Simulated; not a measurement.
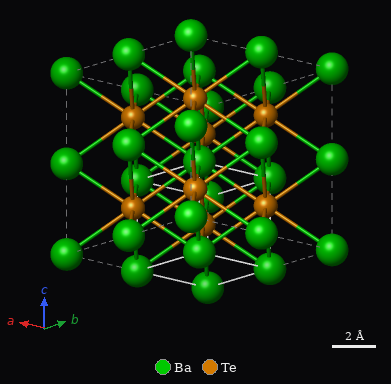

We look at a ball-and-stick model of the crystal from a general direction. Shown are 2×2×2 repeats of the conventional unit cell, one of them outlined in solid lines.

BaTe, space group Pm-3m (No. 221), a = 4.48 Å, b = 4.48 Å, c = 4.48 Å, α = 90.00°, β = 90.00°, γ = 90.00°.

Level of theory and settings: unnamed code, DFT PBE, scalar-relativistic, plane waves, PAW, plane-wave cutoff 420 eV, a 6×6×6 mesh of k-points, Gaussian smearing of 0.05 eV, no spin polarisation.

> Is it conducting or gapped at this level?

A semiconductor at this level, with a gap of 1.13 eV on the k-mesh (the true edges may lie between mesh points, so the gap can be somewhat smaller).

> What pressure does the calculation give for this cell?

The computed pressure is -3.6 GPa (stretched: it would shrink).

The cell started as a structure listed in the Materials Project. The cell was then strained or its atoms displaced on purpose. A calculation with the program used it as input.

The PBE single point behind this (2 atoms in its input) took 1.6 s of wall time on one thread (processor not recorded). The program was a development build.
